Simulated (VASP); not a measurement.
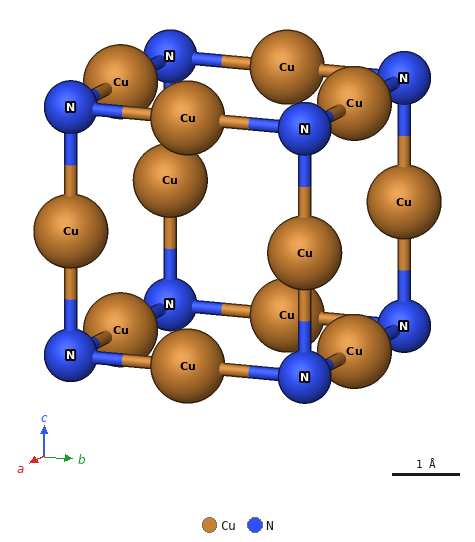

The structure as given in the input (ball-and-stick view of the cell of the calculation, seen slightly off an axis). Near neighbours in the crystal (not all of them lie inside the picture): Cu has 2 N at 1.90 Å; N has 6 Cu at 1.90 Å.

## Dielectric calculation, with input and output: Cu$_{3}$N

The run: dielectric calculation of Cu$_{3}$N (4 atoms in the cell). Method and program: Kohn-Sham DFT of a periodic cell, PBEsol, VASP PAW PBE potentials, recommended, no spin polarisation (VASP 6.6.1).

The structure derives from an entry of the Crystallography Open Database. It belongs to a series of runs on one base structure; here: grid = ENCUT=350 k=7x7x7 EDIFF=1e-08 PREC=Accurate LREAL=False SIGMA=0.01.

INCAR
```
SYSTEM = Cu3N
PREC = Accurate
ENCUT = 350
EDIFF = 1E-8
ISMEAR = 0
SIGMA = 0.01
LREAL = .False.
LASPH = .True.
NELM = 100
ALGO = Normal
ISIF = 2
LWAVE = .False.
LCHARG = .False.
GGA = PS
LEPSILON = .True.
```

KPOINTS
```
regular mesh
0
Gamma
  7 7 7
  0 0 0
```

POSCAR
```
Cu3N
1.0
    3.8070000000      0.0000000000      0.0000000000
    0.0000000000      3.8070000000      0.0000000000
    0.0000000000      0.0000000000      3.8070000000
Cu N
3 1
Direct
    0.0000000000      0.0000000000      0.5000000000
    0.0000000000      0.5000000000      0.0000000000
    0.5000000000      0.0000000000      0.0000000000
    0.0000000000      0.0000000000      0.0000000000
```

Command:
```bash
cat potpaw_PBE.64/Cu/POTCAR potpaw_PBE.64/N/POTCAR > POTCAR
mpirun -np 1 vasp_std > vasp.out
```

OSZICAR
```
N       E                     dE             d eps       ncg     rms          rms(c)
DAV:   1     0.256545857702E+03    0.25655E+03   -0.13700E+04   920   0.194E+03
DAV:   2     0.274600484551E+01   -0.25380E+03   -0.24660E+03   920   0.361E+02
DAV:   3    -0.244455357882E+02   -0.27192E+02   -0.26553E+02  1376   0.150E+02
DAV:   4    -0.251625022639E+02   -0.71697E+00   -0.71601E+00  1272   0.282E+01
DAV:   5    -0.251689150302E+02   -0.64128E-02   -0.64122E-02  1391   0.235E+00    0.162E+01
DAV:   6    -0.231108325209E+02    0.20581E+01   -0.56820E+01  1241   0.162E+02    0.108E+01
DAV:   7    -0.204283948551E+02    0.26824E+01   -0.12132E+01  1083   0.878E+01    0.284E+00
DAV:   8    -0.204631563809E+02   -0.34762E-01   -0.10219E+00  1307   0.793E+00    0.148E+00
DAV:   9    -0.204352772244E+02    0.27879E-01   -0.49790E-02  1199   0.331E+00    0.460E-01
DAV:  10    -0.204327711379E+02    0.25061E-02   -0.24340E-02  1209   0.303E+00    0.156E-01
[... 140 further cycles ...]
RMM:   9    -0.159594680231E+01    0.35037E-03   -0.72566E-05  2530   0.871E-02    0.490E-03
RMM:  10    -0.159593500475E+01    0.11798E-04   -0.36764E-05  2797   0.364E-02    0.358E-03
RMM:  11    -0.159594493642E+01   -0.99317E-05   -0.45157E-06  2716   0.993E-03    0.232E-03
RMM:  12    -0.159594076904E+01    0.41674E-05   -0.51787E-07  2951   0.466E-03    0.125E-03
RMM:  13    -0.159595981600E+01   -0.19047E-04   -0.51378E-07  2732   0.297E-03    0.561E-04
RMM:  14    -0.159596989508E+01   -0.10079E-04   -0.49499E-07  2956   0.241E-03    0.103E-04
RMM:  15    -0.159597032026E+01   -0.42518E-06   -0.63479E-08  2729   0.603E-04    0.889E-05
RMM:  16    -0.159597173656E+01   -0.14163E-05   -0.22397E-08  2543   0.219E-04    0.501E-05
RMM:  17    -0.159597138100E+01    0.35556E-06    0.35790E-08  2584   0.190E-04    0.234E-05
RMM:  18    -0.159597104352E+01    0.33748E-06    0.12545E-08  1439   0.813E-05    0.699E-06
```

Parts of OUTCAR
```
SYSTEM = Cu3N
   PREC = Accurate
   ENCUT = 350
   EDIFF = 1E-8
   ISMEAR = 0
   LREAL = .False.
   LASPH = .True.
   NELM = 100
   ISIF = 2
   GGA = PS
   LEPSILON = .True.

 Found     20 irreducible k-points:

 Following reciprocal coordinates:
            Coordinates               Weight
  0.000000  0.000000  0.000000      1.000000
  0.142857  0.000000  0.000000      6.000000
  0.285714  0.000000  0.000000      6.000000
  0.428571  0.000000  0.000000      6.000000
  0.142857  0.142857  0.000000     12.000000
  0.285714  0.142857  0.000000     24.000000
   k-points           NKPTS =     20   k-points in BZ     NKDIM =     20   number of bands    NBANDS=     23
   number of dos      NEDOS =    301   number of ions     NIONS =      4
   total plane-waves  NPLWV =  13824
   dimension x,y,z NGX =    24 NGY =   24 NGZ =   24
   dimension x,y,z NGXF=    48 NGYF=   48 NGZF=   48
   ions per type =               3   1
   NGX,Y,Z   is equivalent  to a cutoff of  10.48, 10.48, 10.48 a.u.
   NGXF,Y,Z  is equivalent  to a cutoff of  20.96, 20.96, 20.96 a.u.
 SYSTEM =  Cu3N
   PREC   = accura    normal or accurate (medium, high low for compatibility)
   ISTART =      0    job   : 0-new  1-cont  2-samecut
   ICHARG =      2    charge: 1-file 2-atom 10-const
   ISPIN  =      1    spin polarized calculation?
   LNONCOLLINEAR =      F non collinear calculations
   LSORBIT =      F    spin-orbit coupling
   LASPH  =      T    aspherical Exc in radial PAW
   ENCUT  =  350.0 eV  25.72 Ry    5.07 a.u.   5.81  5.81  5.81*2*pi/ulx,y,z
   NELM   =    100;   NELMIN=  2; NELMDL= -5     # of ELM steps
   EDIFF  = 0.1E-07   stopping-criterion for ELM
   LREAL  =      F    real-space projection
   EDIFFG = 0.1E-06   stopping-criterion for IOM
   NSW    =      0    number of steps for IOM
   IBRION =     -1    ionic relax: 0-MD 1-quasi-New 2-CG
   NFREE  =      0    steps in history (QN), initial steepest desc. (CG)
   ISIF   =      2    stress and relaxation
   ISYM   =      2    0-nonsym 1-usesym 2-fastsym
   POTIM  = 0.5000    time-step for ionic-motion
   TEBEG  =    0.0;   TEEND  =   0.0 temperature during run
   PSTRESS=    0.0 pullay stress
   NELECT =      38.0000    total number of electrons
   NUPDOWN=      -1.0000    fix difference up-down
   EMIN   =  10.00;   EMAX   =-10.00  energy-range for DOS
   EFERMI =   0.00;   METHOD = LEGACY
   ISMEAR =     0;   SIGMA  =   0.01  broadening in eV -4-tet -1-fermi 0-gaus
   EFERMI_NEDOS =   21; number of points for ismear=-14 and -15
   IALGO  =     38    algorithm
   IMIX   =      4    mixing-type and parameters
     AMIX     =   0.40;   BMIX     =  1.00
     AMIX_MAG =   1.60;   BMIX_MAG =  1.00
  volume/ion in A,a.u.               =      13.79        93.09
  Fermi-wavevector in a.u.,A,eV,Ry     =   1.445728  2.732029 28.437924  2.090128
  Thomas-Fermi vector in A             =   2.563877
   LORBIT       =      0    0 simple, 1 ext, 2 COOP (PROOUT), +10 PAW based schemes
   GGA     = PS    functional components
   LHFCALC =     F    Hartree Fock is set to
   AEXX    =    0.0000 exact exchange contribution
   IVDW    =     0    specifies the selected vdW correction
   LEPSILON=     T    determine dielectric tensor
   LRPA    =     F    only Hartree local field effects (RPA)
 non-spin polarized calculation
 Gauss-broadening in eV      SIGMA  =   0.01
  energy-cutoff  :      350.00
  volume of cell :       55.18
 maximum number of plane-waves:       830
 NGX is ok and might be reduce to    24
   NGX = 11   NGY = 11   NGZ = 11

--------------------------------------- Ionic step        1  -------------------------------------------

 number of electron      37.9999774 magnetization

 E-fermi :   4.6237     XC(G=0): -11.0294     alpha+bet :-10.1950

 val. band max:        4.5608904661   @ k =   0.4286   0.4286   0.4286
 cond. band min:       5.5119775553   @ k =   0.4286   0.4286   0.0000
 fundamental gap:      0.9510870892
 Fermi energy:         4.6237011882

 k-point     1 :       0.0000    0.0000    0.0000
  band No.  band energies     occupation
      1     -12.0914      2.00000
      2      -0.4892      2.00000
      3      -0.0312      2.00000
      4      -0.0312      2.00000
      5      -0.0312      2.00000
      6       0.9089      2.00000
      7       0.9089      2.00000
      8       0.9089      2.00000
      9       1.3364      2.00000
     10       1.3364      2.00000
     11       2.2163      2.00000
     12       2.2163      2.00000
     13       2.4566      2.00000
     14       2.4566      2.00000
     15       2.4566      2.00000
     16       2.9828      2.00000
     17       2.9828      2.00000
     18       2.9828      2.00000
     19       3.0258      2.00000
     20       5.7948      0.00000
     21      10.0785      0.00000
     22      10.0785      0.00000
     23      11.4074      0.00000

 k-point     2 :       0.1429    0.0000    0.0000
  band No.  band energies     occupation
      1     -12.0176      2.00000
      2      -0.9069      2.00000
      3      -0.2401      2.00000
      4      -0.2401      2.00000
      5      -0.1601      2.00000
      6       0.9299      2.00000
      7       1.1093      2.00000
      8       1.1093      2.00000
      9       1.3473      2.00000
     10       1.4219      2.00000
     11       2.2180      2.00000
     12       2.4348      2.00000
     13       2.4584      2.00000
     14       2.4584      2.00000
     15       2.4751      2.00000
     16       2.9752      2.00000
     17       2.9829      2.00000
     18       3.0406      2.00000
     19       3.0406      2.00000
     20       6.0205      0.00000
     21       9.2333      0.00000
     22      10.2029      0.00000
     23      11.4987      0.00000

 k-point     3 :       0.2857    0.0000    0.0000
  band No.  band energies     occupation
      1     -11.8407      2.00000
      2      -1.9752      2.00000
      3      -0.5449      2.00000
      4      -0.5449      2.00000
      5       0.2192      2.00000
      6       0.9793      2.00000
      7       1.3391      2.00000
      8       1.3812      2.00000
      9       1.3812      2.00000
     10       1.6459      2.00000
     11       2.2199      2.00000
     12       2.3834      2.00000
     13       2.4622      2.00000
     14       2.4622      2.00000
     15       2.5457      2.00000
     16       2.8329      2.00000
     17       2.9831      2.00000
     18       3.2048      2.00000
     19       3.2048      2.00000
     20       6.3547      0.00000
     21       8.3880      0.00000
     22      10.5964      0.00000
     23      11.7304      0.00000

 k-point     4 :       0.4286    0.0000    0.0000
  band No.  band energies     occupation
      1     -11.6873      2.00000
      2      -2.6779      2.00000
      3      -0.7268      2.00000
      4      -0.7268      2.00000
      5       0.7549      2.00000
      6       1.0218      2.00000
      7       1.2417      2.00000
      8       1.5140      2.00000
      9       1.5140      2.00000
     10       1.8940      2.00000
     11       2.2114      2.00000
     12       2.3048      2.00000
     13       2.3394      2.00000
     14       2.4643      2.00000
     15       2.4643      2.00000
     16       2.6622      2.00000
     17       2.9833      2.00000
     18       3.3692      2.00000
     19       3.3692      2.00000
     20       6.3745      0.00000
     21       8.1507      0.00000
     22      11.2847      0.00000
     23      11.9505      0.00000

 k-point     5 :       0.1429    0.1429    0.0000
  band No.  band energies     occupation
      1     -11.9429      2.00000
      2      -1.0143      2.00000
      3      -0.8843      2.00000
      4      -0.4011      2.00000
      5       0.0206      2.00000
      6       1.0265      2.00000
      7       1.1984      2.00000
      8       1.2121      2.00000
      9       1.3935      2.00000
     10       1.4666      2.00000
     11       2.3314      2.00000
     12       2.3763      2.00000
     13       2.4061      2.00000
     14       2.4932      2.00000
     15       2.4963      2.00000
     16       2.9138      2.00000
     17       2.9198      2.00000
     18       3.1695      2.00000
     19       3.2297      2.00000
     20       6.2615      0.00000
     21       9.3361      0.00000
     22       9.3909      0.00000
     23      11.6001      0.00000

 k-point     6 :       0.2857    0.1429    0.0000
  band No.  band energies     occupation
      1     -11.7659      2.00000
      2      -2.0095      2.00000
      3      -1.1051      2.00000
      4      -0.6768      2.00000
      5       0.3794      2.00000
      6       1.1131      2.00000
      7       1.4028      2.00000
      8       1.4132      2.00000
      9       1.4319      2.00000
     10       1.6702      2.00000
     11       2.2490      2.00000
     12       2.2949      2.00000
     13       2.3770      2.00000
     14       2.5222      2.00000
     15       2.5627      2.00000
     16       2.7942      2.00000
     17       2.8615      2.00000
     18       3.3768      2.00000
     19       3.4325      2.00000
     20       6.6665      0.00000
     21       8.3344      0.00000
     22       9.6867      0.00000
     23      11.8442      0.00000

 [... further k-points ...]

  FORCE on cell =-STRESS in cart. coord.  units (eV):
  Direction    XX          YY          ZZ          XY          YZ          ZX
  --------------------------------------------------------------------------------------
  -------------------------------------------------------------------------------------
  Total       -2.5318048     -2.5318048     -2.5318048     -0.0000000      0.0000000      0.0000000
  in kB      -73.5177430    -73.5177430    -73.5177430     -0.0000000      0.0000000      0.0000000
  external PRESSURE =     -73.5177430 kB  Pullay stress =       0.0000000 kB

 VOLUME and BASIS-vectors are now :
 -----------------------------------------------------------------------------
  energy-cutoff  :      350.00
  volume of cell :       55.18
      direct lattice vectors                 reciprocal lattice vectors
     3.807000000  0.000000000  0.000000000     0.262674022  0.000000000  0.000000000
     0.000000000  3.807000000  0.000000000     0.000000000  0.262674022  0.000000000
     0.000000000  0.000000000  3.807000000     0.000000000  0.000000000  0.262674022

 POSITION                                       TOTAL-FORCE (eV/Angst)
 -----------------------------------------------------------------------------------
      0.00000      0.00000      1.90350         0.000000      0.000000      0.000000
      0.00000      1.90350      0.00000         0.000000      0.000000      0.000000
      1.90350      0.00000      0.00000         0.000000      0.000000      0.000000
      0.00000      0.00000      0.00000         0.000000      0.000000      0.000000
 -----------------------------------------------------------------------------------
    total drift:                                0.000000      0.000000     -0.000000

  FREE ENERGIE OF THE ION-ELECTRON SYSTEM (eV)
  ---------------------------------------------------
  free  energy   TOTEN  =       -20.4322630874 eV

  energy  without entropy=      -20.4322630874  energy(sigma->0) =      -20.43226309

 HEAD OF MICROSCOPIC STATIC DIELECTRIC TENSOR (INDEPENDENT PARTICLE, excluding Hartree and local field effects)
 ------------------------------------------------------
          11.837989    -0.000000     0.000000
          -0.000000    11.837989    -0.000000
           0.000000     0.000000    11.837989
 ------------------------------------------------------

 Free energy of the ion-electron system (eV)
  ---------------------------------------------------
  ---------------------------------------------------
  free energy    TOTEN  =        -1.59597088 eV

  energy without entropy =       -1.59597088

------------------------ aborting loop because EDIFF is reached ----------------------------------------

--------------------------------------- Ionic step        2  -------------------------------------------

------------------------ aborting loop because EDIFF is reached ----------------------------------------

--------------------------------------- Ionic step        3  -------------------------------------------

 Free energy of the ion-electron system (eV)
  ---------------------------------------------------
  ---------------------------------------------------
  free energy    TOTEN  =        -1.59597104 eV

  energy without entropy =       -1.59597104

------------------------ aborting loop because EDIFF is reached ----------------------------------------

 PIEZOELECTRIC TENSOR FIELD DIRECTION 3  (e Angst)
 -----------------------------------------------------------------------------
    -0.00359  0.00000  0.00000           (  0.00029  0.00000  0.00000)
     0.00000 -0.00359  0.00000           (  0.00000  0.00029  0.00000)
     0.00000 -0.00000  0.01913           (  0.00000  0.00000  0.00019)

 PIEZOELECTRIC TENSOR FIELD DIRECTION 3  (C/m^2)
 -----------------------------------------------------------------------------
    -0.00104  0.00000  0.00000
     0.00000 -0.00104  0.00000
     0.00000 -0.00000  0.00555

 MACROSCOPIC STATIC DIELECTRIC TENSOR (including local field effects in DFT)
 ------------------------------------------------------
          11.193797    -0.000000    -0.000000
          -0.000000    11.193797     0.000000
          -0.000000     0.000000    11.193797
 ------------------------------------------------------

 PIEZOELECTRIC TENSOR (including local field effects)  for field in x, y, z        (e  Angst)
          XX          YY          ZZ          XY          YZ          ZX
  --------------------------------------------------------------------------------
  x     0.00000     0.00000     0.00000     0.00000     0.00000     0.00000
  y     0.00000     0.00000     0.00000     0.00000     0.00000     0.00000
  z     0.00000     0.00000     0.00000     0.00000     0.00000     0.00000

 PIEZOELECTRIC TENSOR (including local field effects)  for field in x, y, z        (C/m^2)
          XX          YY          ZZ          XY          YZ          ZX
  --------------------------------------------------------------------------------
  x     0.00000     0.00000     0.00000     0.00000     0.00000     0.00000
  y     0.00000     0.00000     0.00000     0.00000     0.00000     0.00000
  z     0.00000     0.00000     0.00000     0.00000     0.00000     0.00000

 BORN EFFECTIVE CHARGES (including local field effects) (in |e|, cummulative output)
 ---------------------------------------------------------------------------------
 ion    1
    1    -0.05180    -0.00000     0.00000
    2     0.00000    -0.05180     0.00000
    3     0.00000     0.00000     1.30990
 ion    2
    1    -0.05180     0.00000     0.00000
    2     0.00000     1.30990     0.00000
    3    -0.00000     0.00000    -0.05180
 ion    3
    1     1.30990     0.00000     0.00000
    2     0.00000    -0.05180     0.00000
    3    -0.00000     0.00000    -0.05180
 ion    4
    1    -1.20629    -0.00000     0.00000
    2     0.00000    -1.20629     0.00000
    3    -0.00000     0.00000    -1.20629
```

CONTCAR
```
Cu3N
   1.00000000000000
     3.8069999999999999    0.0000000000000000    0.0000000000000000
     0.0000000000000000    3.8069999999999999    0.0000000000000000
     0.0000000000000000    0.0000000000000000    3.8069999999999999
  Cu              N
     3     1
Direct
     0.0000000000000000    0.0000000000000000    0.5000000000000000
     0.0000000000000000    0.5000000000000000    0.0000000000000000
     0.5000000000000000    0.0000000000000000    0.0000000000000000
     0.0000000000000000    0.0000000000000000    0.0000000000000000

  0.00000000E+00  0.00000000E+00  0.00000000E+00
  0.00000000E+00  0.00000000E+00  0.00000000E+00
  0.00000000E+00  0.00000000E+00  0.00000000E+00
  0.00000000E+00  0.00000000E+00  0.00000000E+00
```

Summary

```tsv
quantity	value
outcome	converged
space group (tolerance 0.01 Å)	Pm-3m (221)
electrons treated	38
Fermi energy of the self-consistent step	4.624 eV
gap on the k-point mesh	0.95 eV
ε∞ (xx, yy, zz)	11.19, 11.19, 11.19
hardware	1 thread of Intel Xeon (Granite Rapids), 192 GiB of memory available, shared host
wall time	85 s
peak memory	0.19 GiB
```

Remarks

Settings chosen away from the usual ones: grid = ENCUT=350 k=7x7x7 EDIFF=1e-08 PREC=Accurate LREAL=False SIGMA=0.01. The settings depart from the standard set-up of this series, which can bear on the numbers.
